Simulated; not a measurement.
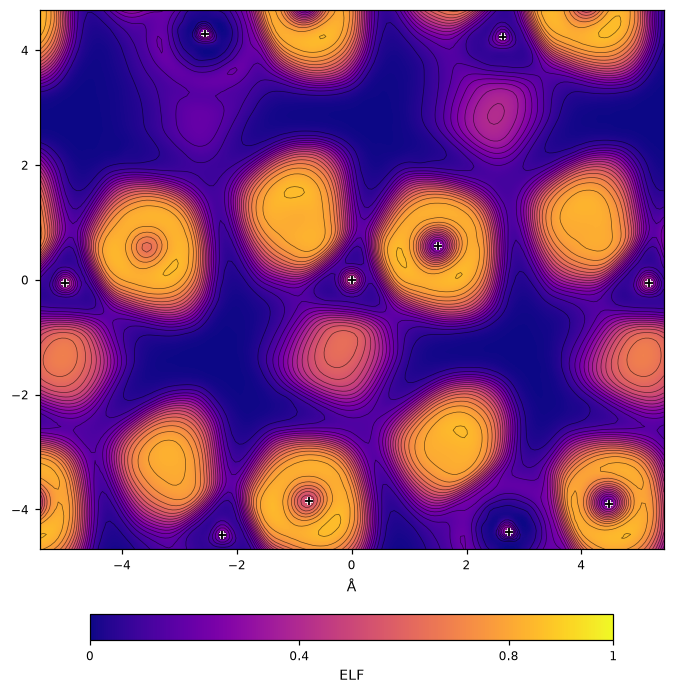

The ELF on a plane through atoms (crosses mark nuclei in the plane).

Level of theory: DFT PBEsol, scalar-relativistic, plane waves, PAW.

Candidates:
A. Mg₁₅BO₁₆ (cell with a defect), a = 7.30 Å, b = 7.30 Å, c = 7.30 Å, α = 109.47°, β = 109.47°, γ = 109.47°. Spin-polarised.
B. GaSi₇O₁₆ (cell with a defect), a = 7.05 Å, b = 7.05 Å, c = 7.34 Å, α = 90.00°, β = 90.00°, γ = 90.00°. Spin-polarised.
C. Sr₇LuTi₆O₂₁ (cell with a defect), a = 6.74 Å, b = 8.70 Å, c = 8.70 Å, α = 113.58°, β = 104.96°, γ = 104.96°. The program warned that a starting moment wasn't kept; spin-polarised, but the moments vanished.

> Which candidate gave the map?

Candidate B: GaSi₇O₁₆ on the (111) plane of the calculation cell, which holds Ga, Si and O. Si–O (1.62 Å): the ELF peaks at about 0.85 between the atoms (a polar covalent bond). Ga–O (1.82 Å): the ELF peaks at about 0.80 in the valence shell of O, 0.6 Å from its nucleus, and is about 0.40 at the midpoint.

Timing: 3 timed runs behind this (PBEsol relaxation; inputs of 24 to 35 atoms) took 14 s to 2.3 min of wall time each, on 8 threads of Arm Neoverse V1 or Arm Neoverse V2. The hosts were shared, so the times are rough. The program was a development build.
